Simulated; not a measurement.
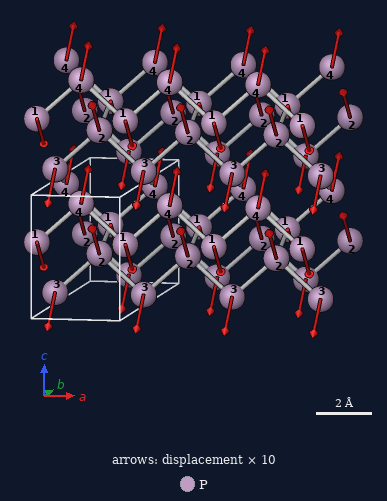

This is a relaxation of crystalline P (set up in Cmce). The starting structure is drawn; red arrows show the displacements (the part carried along by the change of the cell is left out), 10 times their true length.

The picture is a ball-and-stick view of the conventional cell (2 times the calculation's cell), repeated 3 × 1 × 2 with one cell outlined, seen slightly off an axis. Lengths and directions refer to the drawn axes.

The run lets cell and atoms move.

These are results of Kohn-Sham DFT of a periodic cell, PBEsol with D3(BJ), built-in PAW, not measurements.

Input file:
```yaml
crystal:
  lattice:
    - [1.6477431241, -5.4650377251, 0.0]
    - [1.6477431241, 5.4650377251, 0.0]
    - [0.0, 0.0, 4.54363559]
  atoms:
    - { symbol: P, position: [0.90414313, 0.09585687, 0.58881517] }
    - { symbol: P, position: [0.09585687, 0.90414313, 0.41118483] }
    - { symbol: P, position: [0.59585687, 0.40414313, 0.08881517] }
    - { symbol: P, position: [0.40414313, 0.59585687, 0.91118483] }
hamiltonian:
  xc: pbesol
  pseudopotentials: { kind: paw }
  dispersion: d3bj
kpoints:
  mp_grid: { grid: [8, 8, 6] }
scf:
  occupations: { method: fermi_dirac, width: 0.05 }
output:
  forces: true
  stress: true
  eigenvalues: true
relax:
  f_tol: 0.01
  max_steps: 40
  cell: { stress_tol: 0.05 }
```

Command:
```bash
dft run input.yaml --threads 2 --pin off --max-ram 5632MiB --backend cpu --events-out ev --progress --plain --runs-dir out
```

### Describe the change and its energy.

After 8 accepted moves (11 points after the start) the energy has fallen by 87.6 meV per atom. The largest force component goes from 0.26 to 0.00021 eV/Å. The pressure goes from −2.80 to 0.00 GPa. The line search rejected the trial step at point 5 of the run, counted from 0. At 2 points the geometry stayed and the basis and grid were re-selected for the new cell (energy shift of 0.4 meV per atom at most each time). The largest moves relative to the cell, 0.20 Å, are those of P1, P2, P3 and P4. P3 goes along [0 −1 −2]. The drawn cell changes as follows: a 3.295 → 3.340 Å (+1.3 %), b 10.930 → 9.919 Å (−9.3 %), c 4.544 → 3.811 Å (−16.1 %); the volume changes by −22.9 %. Near-neighbour distances that change, for instance: P1–P4 3.492 → 2.864 Å, P1–P4 (another image) 2.205 → 2.234 Å. Bond angles that change, for instance: P2–P1–P4 103.8° → 97.2°. The space group stays Cmce (No. 64).

Timing: the PBEsol+D3(BJ) cell relaxation behind this (4 atoms in its input) took 12 s of wall time on 2 threads of AMD EPYC 9R45 (Zen 5), with a peak memory of 0.46 GiB. The host was shared, so the time is rough. The program was a development build.
